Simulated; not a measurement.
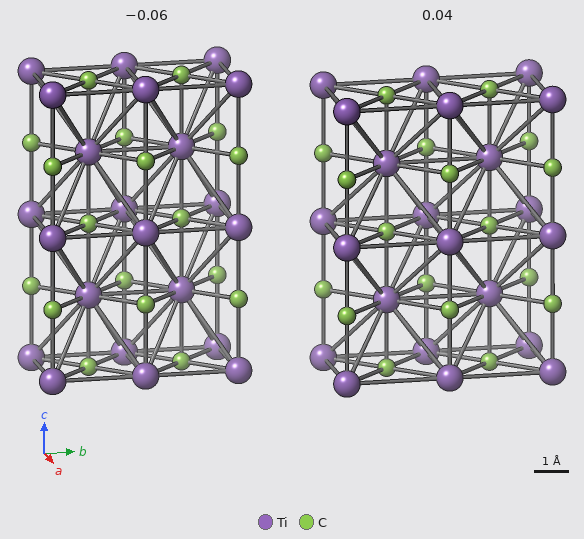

A crystal of TiC (set up in Fm-3m), under biaxial strain in the a–b plane (c relaxed, atoms fixed by symmetry), with energies (extrapolated to zero smearing) counted from the relaxed crystal, which is the row at zero; the cubic crystal is set up in a tetragonal cell with a = a(cubic)/√2 and c = a(cubic). The picture shows the first and the last member. A ball-and-stick model of the cell of the calculation, repeated 1 × 2 × 2 with one cell outlined, seen slightly off an axis.

Computed with an electronic-structure code: DFT r2SCAN, scalar-relativistic, plane waves, PAW. Settings: plane-wave cutoff 500 eV; k-point mesh 18 × 18 × 12; occupations gaussian; smearing width 0.1 eV; no spin polarisation; force threshold 0.008 eV/Å.

```csv
strain,energy (meV/atom),a (Å),c (Å)
−0.06,167.86,2.877,4.470
−0.04,69.15,2.938,4.420
−0.02,16.12,2.999,4.373
0.0,0.00,3.060,4.328
0.02,?,?,?
0.04,52.38,3.183,4.251
```

Q: One row is withheld. What does the calculation give there?

A: A parabola through three neighbouring rows (−0.02, 0.0, 0.04) gives, with Lagrange weights, (−0.3333)(16.12) + (1.0000)(0.00) + (0.3333)(52.38) = 12.09 meV/atom. The calculation gives 13.91 meV/atom (a = 3.121 Å, c = 4.287 Å). The estimate is 1.82 meV/atom too low. From the first member to the last: Ti–Ti 2.877 → 3.183 Å, C–Ti 2.034 → 2.250 Å, C–Ti 2.235 → 2.126 Å.

The whole series:

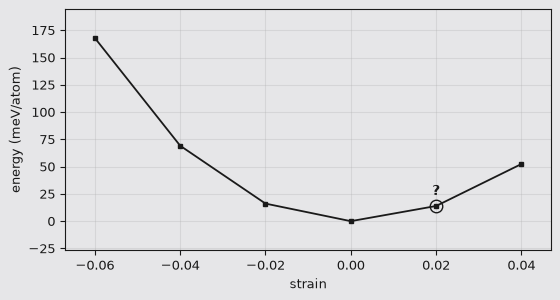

Whether another phase lies lower wasn't checked.

Wall-clock times with 4 atoms in the input, where recorded: r2SCAN single point, 63 s on one thread of AMD EPYC 7R43 (Zen 3); r2SCAN cell relaxation (5 runs), 4.2 to 6.6 min each on one thread of Intel Xeon at 2.5 GHz (Skylake/Cascade Lake). Launch command: `dft run input.yaml --threads 1 --pin off --max-ram 2560MiB --backend cpu --events-out ev --progress --plain --runs-dir out`. The times give a sense of scale, and aren't a controlled comparison. The hosts were shared, and the program was a development build.
